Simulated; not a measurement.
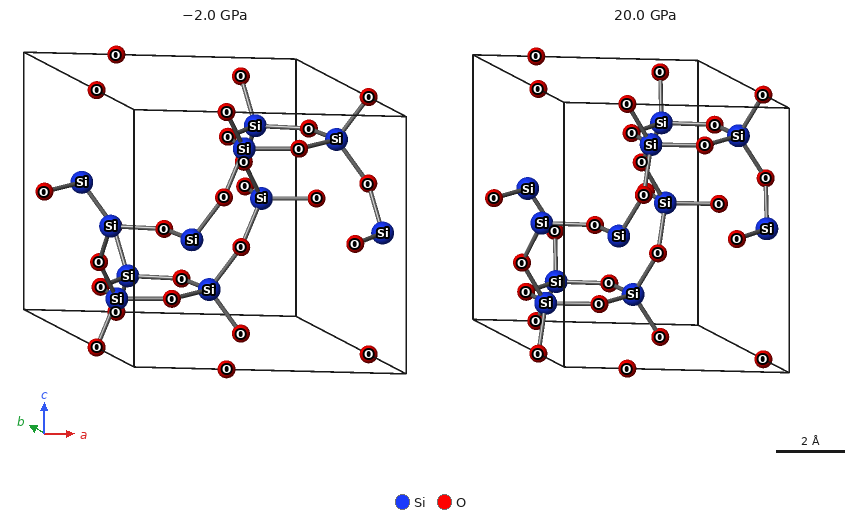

Solid SiO2 (set up in R32), relaxed (cell and atoms) at several target pressures. The picture shows the first and the last member. A ball-and-stick model of the conventional cell (3 times the calculation's cell), seen slightly off an axis. Lengths and directions refer to the drawn axes.

Computed with an electronic-structure code: DFT LDA, scalar-relativistic, plane waves, PAW. Settings: plane-wave cutoff 420 eV; k-point mesh 6 × 6 × 6; occupations gaussian; smearing width 0.02 eV; no spin polarisation; cell and atoms relaxed; force threshold 0.008 eV/Å.

| pressure (GPa) | volume (Å³/atom) | a (Å) | c (Å) | band gap (eV) |
| --- | --- | --- | --- | --- |
| −2.0 | 16.343 | 8.080 | 7.805 | 5.49 |
| 0.0 | 15.749 | 7.924 | 7.819 | 5.58 |
| 2.0 | 15.177 | 7.771 | 7.835 | 5.57 |
| 5.0 | 14.377 | 7.552 | 7.860 | 5.50 |
| 10.0 | ? | ? | ? | ? |
| 20.0 | 11.500 | 6.683 | 8.027 | 4.60 |

Question: Estimate the missing row from the others, and compare with the calculation.

Answer: Murnaghan's form V = V₀(1 + B′P/B₀)^(−1/B′), with V₀ = 15.749 Å³ from the row at zero pressure, fits the other rows with B₀ = 53.0 GPa and B′ = 1.13 (largest miss 0.025 Å³). At 10.0 GPa it gives 15.749 × (1 + 1.13 × 10.0/53.0)^(−1/1.13) = 13.273 Å³ per atom. The calculation gives 13.217 Å³/atom (a = 7.221 Å, c = 7.902 Å). The estimate is 0.056 Å³/atom too high. For the gap a parabola through the rows 0.0, 2.0, 5.0 gives 5.24 eV, and the calculation 5.27 eV (semilocal gaps, lower than measured ones as a rule). From the first member to the last: O–Si 1.624 → 1.588 Å, O–Si 1.610 → 1.575 Å.

The whole series:

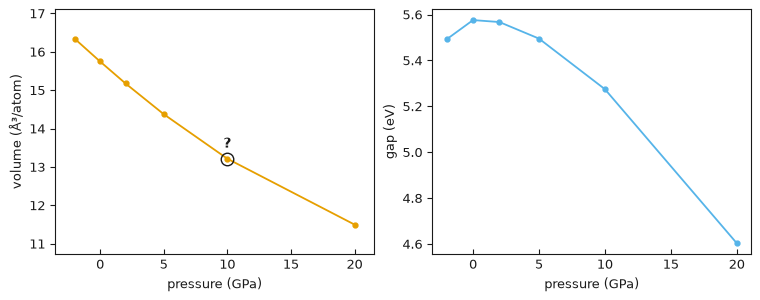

Whether another phase lies lower wasn't checked.

Cost: 6 of the runs behind this (inputs of 9 atoms) took 37 to 56 s of wall time each (median 50 s), on 2 threads of Intel Xeon Platinum 8488C (Sapphire Rapids) or virtual AMD Turin (Zen 5). Among them: LDA cell relaxation, 56 s. Launch command: `dft run input.yaml --threads 2 --pin off --max-ram 5120MiB --backend cpu --events-out ev --progress --plain --runs-dir out`. The hosts were shared, and the program was a development build.
